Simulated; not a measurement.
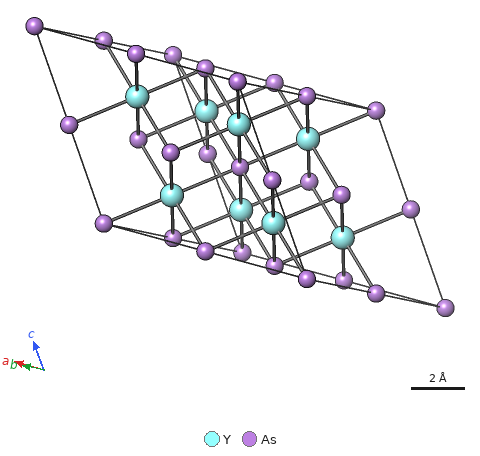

Starting frame of a dynamics run of a 16-atom cell of YAs (built on the measured structure type). A ball-and-stick model of the reduced simulation cell, seen from a free direction. Bonds to atoms that aren't drawn are left out. Lengths and directions refer to the drawn axes.

Level of theory: DFT, PBE, plane waves, PAW.

Input
```yaml
crystal:
  lattice:
    - [0.0, 5.8255973159, 5.8255973159]
    - [5.8255973159, 0.0, 5.8255973159]
    - [5.8255973159, 5.8255973159, 0.0]
  atoms:
    - { symbol: "Y", position: [0.25, 0.25, 0.25] }
    - { symbol: As, position: [0.0, 0.0, 0.0] }
    - { symbol: "Y", position: [0.25, 0.25, 0.75] }
    - { symbol: As, position: [0.0, 0.0, 0.5] }
    - { symbol: "Y", position: [0.25, 0.75, 0.25] }
    - { symbol: As, position: [0.0, 0.5, 0.0] }
    - { symbol: "Y", position: [0.25, 0.75, 0.75] }
    - { symbol: As, position: [0.0, 0.5, 0.5] }
    - { symbol: "Y", position: [0.75, 0.25, 0.25] }
    - { symbol: As, position: [0.5, 0.0, 0.0] }
    - { symbol: "Y", position: [0.75, 0.25, 0.75] }
    - { symbol: As, position: [0.5, 0.0, 0.5] }
    - { symbol: "Y", position: [0.75, 0.75, 0.25] }
    - { symbol: As, position: [0.5, 0.5, 0.0] }
    - { symbol: "Y", position: [0.75, 0.75, 0.75] }
    - { symbol: As, position: [0.5, 0.5, 0.5] }
kpoints:
  mp_grid: { grid: [2, 2, 2] }
hamiltonian:
  xc: pbe
scf:
  occupations: { method: fermi_dirac, width: 0.02 }
md:
  ensemble: npt_langevin
  temperature: 200
  timestep: 2.0
  n_steps: 40
  initial_velocities: maxwell_boltzmann
  seed: 8761
```

Command:
```bash
dft run input.yaml --threads 4 --pin off --max-ram 3686MiB --backend cpu --events-out ev --progress --plain --runs-dir out
```

### Predict how the run goes.

The mean temperature in the second half is 110 K (standard deviation 10 K). That is still far from the set 200 K: the thermostat hasn't settled it within this run. The potential energy still changes at the end, so equilibrium isn't shown. The potential energy in the second half lies on average 20.8 meV per atom above the first frame. The mean pressure there is −0.4 GPa. The volume ends +1.7 % from the start. Root-mean-square distances from the starting positions over the second half, with the common drift of all atoms taken out: Y 0.09 Å, As 0.09 Å. The run lasts only 80 fs, too short to tell vibration from diffusion.

Along the run (each row but the first and the last is the mean over the interval that it begins):

```csv
time (fs),potential energy (meV/atom),T (K),p (GPa)
0.0,0.0,188,0.2
8.0,1.9,182,0.1
16.0,5.1,154,0.1
24.0,8.9,128,0.3
32.0,12.7,106,0.2
40.0,15.8,109,0.1
48.0,18.8,107,-0.1
56.0,21.2,119,-0.3
64.0,23.2,113,-0.6
72.0,24.1,104,-0.8
80.0,23.9,97,-0.8
```

The paths of the atoms, magnified 5 times:

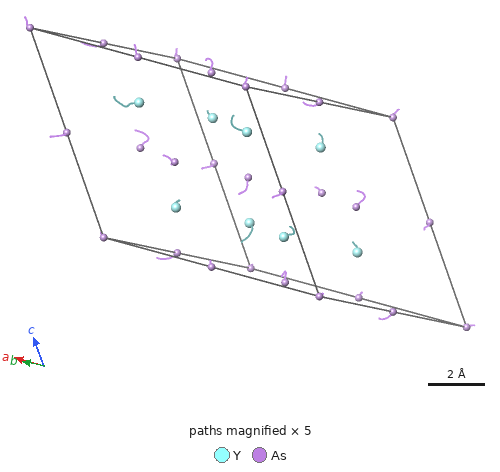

Timing: the PBE dynamics run behind this (16 atoms in its input) took 4.3 min of wall time on 4 threads of Arm Neoverse V1, with a peak memory of 1.7 GiB. The host was shared with other jobs. The program was a development build.
